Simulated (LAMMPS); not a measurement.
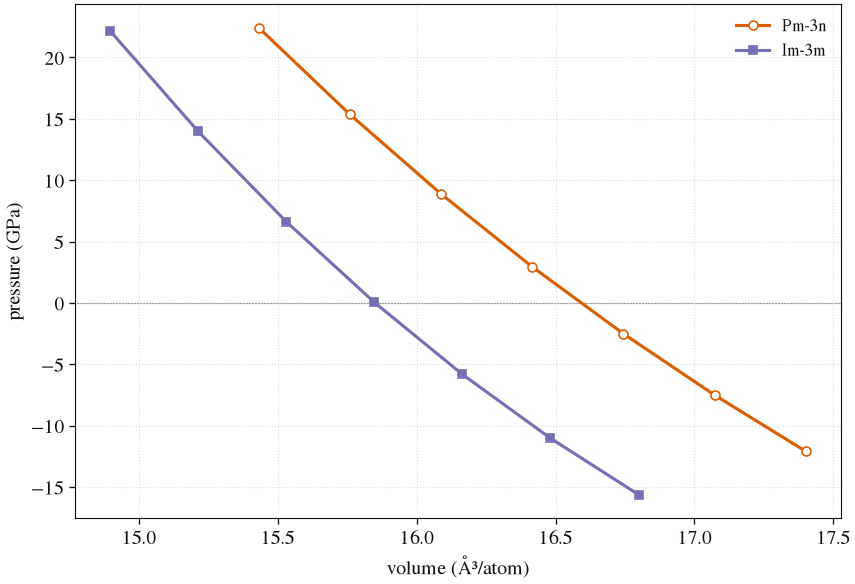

The figure shows the pressure against volume, with one curve for each structure, for W.

Method: interatomic potential or force field; energies at scaled volumes of the given cell, shape and fractions fixed unless a setting frees them, counted from the fit's minimum, third-order Birch-Murnaghan fit (LAMMPS 22 Jul 2025 update 4).

```
   setting             value
    method               EAM
potentials  W_zhou.eam.alloy
```

Tabulate the plotted points.

Pm-3n:
```tsv
volume (Å³/atom)	pressure (GPa)
15.43	22.43
15.76	15.36
16.09	8.88
16.42	2.94
16.74	-2.51
17.07	-7.51
17.40	-12.10
```

Im-3m:
```tsv
volume (Å³/atom)	pressure (GPa)
14.90	22.16
15.21	13.97
15.53	6.62
15.85	0.05
16.16	-5.82
16.48	-11.02
16.80	-15.61
```

Of two timed runs behind this, the shorter took 0.11 s of wall time and the longer 0.18 s, on one thread of Arm Neoverse V1 or Arm Neoverse V2. Launch command: `lmp -in in.lammps -log none -nocite`. The hosts were shared with other jobs.
